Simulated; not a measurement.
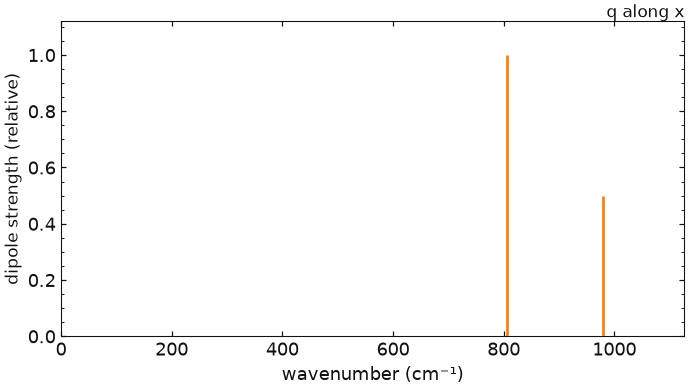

The picture above shows the polar optical modes, transverse and longitudinal, approaching the zone centre along x for SiC, space group F-43m (No. 216). The spectrum is scaled to its strongest line.

Structure:
```cif
data_structure
_symmetry_space_group_name_H-M 'P 1'
_symmetry_Int_Tables_number 1
_cell_length_a 3.0586
_cell_length_b 3.0586
_cell_length_c 3.0586
_cell_angle_alpha 60.000
_cell_angle_beta 60.000
_cell_angle_gamma 60.000
_cell_volume 20.23
loop_
_atom_site_label
_atom_site_type_symbol
_atom_site_fract_x
_atom_site_fract_y
_atom_site_fract_z
_atom_site_occupancy
Si1 Si 0.00000 0.00000 0.00000 1
C1 C 0.75000 0.75000 0.75000 1
```

Calculation: optical phonons of an insulator on the approach to the zone centre along x, y and z with the field of polar modes, imaginary frequencies are negative; plane waves with PAW datasets. Level: PBEsol, no spin polarisation.

| setting | value |
| --- | --- |
| wave cutoff | 420 eV |
| k mesh | 12×12×12 |
| occupations | fixed |
| pressure | 5 GPa |

### Which of the stronger lines are transverse and which longitudinal?

The transverse (TO, twofold) lines lie at 806.1 and the longitudinal (LO) ones at 979.0 cm⁻¹, the same along x, y and z by the cubic symmetry.

Run time: the PBEsol phonon run behind this needed 27 s of wall time on one thread of AMD EPYC 7R43 (Zen 3), with a peak memory of 0.58 GiB. Command: `dft run input.yaml --threads 1 --pin off --max-ram 3072MiB --backend cpu --events-out ev --progress --plain --runs-dir out`. The host was shared with other jobs. The program was a development build.
